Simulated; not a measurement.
The input:

```
crystal:
  lattice:
    - [2.8508629653, 0.0, 0.0]
    - [0.0, 2.8508629653, 0.0]
    - [0.0, 0.0, 3.49456488]
  atoms:
    - { symbol: Zn, position: [0.5, 0.5, 0.5] }
    - { symbol: Pt, position: [0.0, 0.0, 0.0] }
kpoints:
  mp_grid: { grid: [12, 12, 9] }
  band_path:
    path:
      - [0.0, 0.0, 0.0]
      - [0.0, 0.5, 0.0]
      - [0.5, 0.5, 0.0]
      - [0.0, 0.0, 0.0]
      - [0.0, 0.0, 0.5]
      - [0.0, 0.5, 0.5]
      - [0.5, 0.5, 0.5]
      - [0.0, 0.0, 0.5]
      - [0.0, 0.5, 0.0]
    npoints: 14
scf:
  occupations: { method: fermi_dirac, width: 0.05 }
hamiltonian:
  xc: r2scan
  pseudopotentials: { kind: all_electron, lapw: { basis_error: 0.0005 } }
output:
  forces: true
  stress: true
  eigenvalues: true
  fatbands: true
  populations: true
  dos: { projected: true, de: 0.2, e_range: [-14, 8] }
```

Launched with:
```bash
dft run input.yaml --threads 1 --pin off --max-ram 2048MiB --backend cpu --events-out ev --progress --plain --runs-dir out
```

Predict the main features of the band structure and density of states. The path is Γ–X–M–Γ–Z–R–A–Z–X.

A metal: 3 bands cross the Fermi level along this path. Bands cross the Fermi level on Γ–Z, R–A, A–Z and Z–X, and not on Γ–X, X–M, M–Γ and Z–R. At X the nearest levels lie 1.73 eV below and 1.30 eV above the Fermi level. The density of states at the Fermi level is about 0.42 per eV and cell (mean within 0.25 eV), or 0.21 per atom.

Spin-orbit coupling is left out, which matters for Pt.

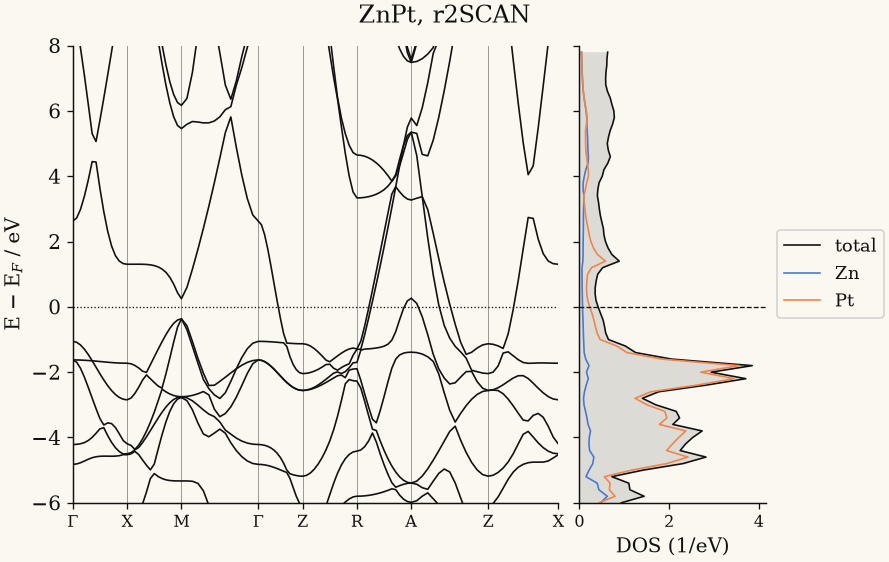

Band structure and density of states. Energies are counted from the Fermi level. The path runs straight from each named point to the next. The partial curves are projected on atomic shells; they sum to less than the total at higher energies, where shells without a projector contribute.

Time and hardware: the run behind this (2 atoms in its input) took 98 s of wall time on one thread of Arm Neoverse V1, with a peak memory of 0.79 GiB. The host was shared with other jobs. The program was a development build.
